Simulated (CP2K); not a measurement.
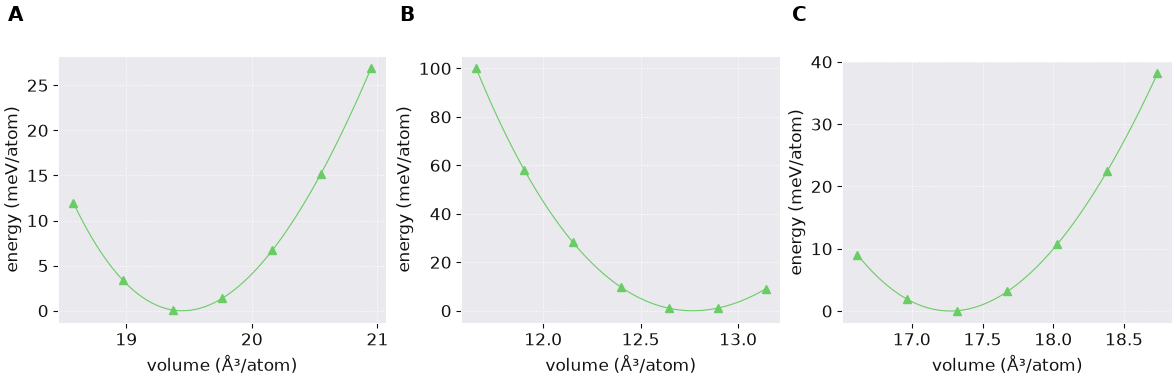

Each panel shows the energy against volume for one of these solids: As, Pm-3m (No. 221); SiRu, Pm-3m (No. 221); Ti, Im-3m (No. 229).

Calculation (CP2K 2026.2): DFT in Gaussian orbitals with a plane-wave density, no spin polarisation; energies at scaled volumes of the given cell, shape and fractions fixed, counted from the fit's minimum, third-order Birch-Murnaghan fit. Level: r2SCAN.

Question: Match the panels to the solids.

Answer: A is As (energy from 0.04 meV/atom to 26.95 meV/atom, V0 19.45 Å³/atom, B0 88.7 GPa); B is SiRu (energy from 0.97 meV/atom to 100.30 meV/atom, V0 12.77 Å³/atom, B0 278 GPa); C is Ti (energy from 0.05 meV/atom to 38.15 meV/atom, V0 17.27 Å³/atom, B0 110 GPa).

Run times: 3 timed runs behind this (r2SCAN equation of state) took 65 s to 21 min of wall time each, on one thread of Arm Neoverse V2 or Intel Xeon Platinum 8259CL (Skylake/Cascade Lake). The hosts were shared with other jobs.
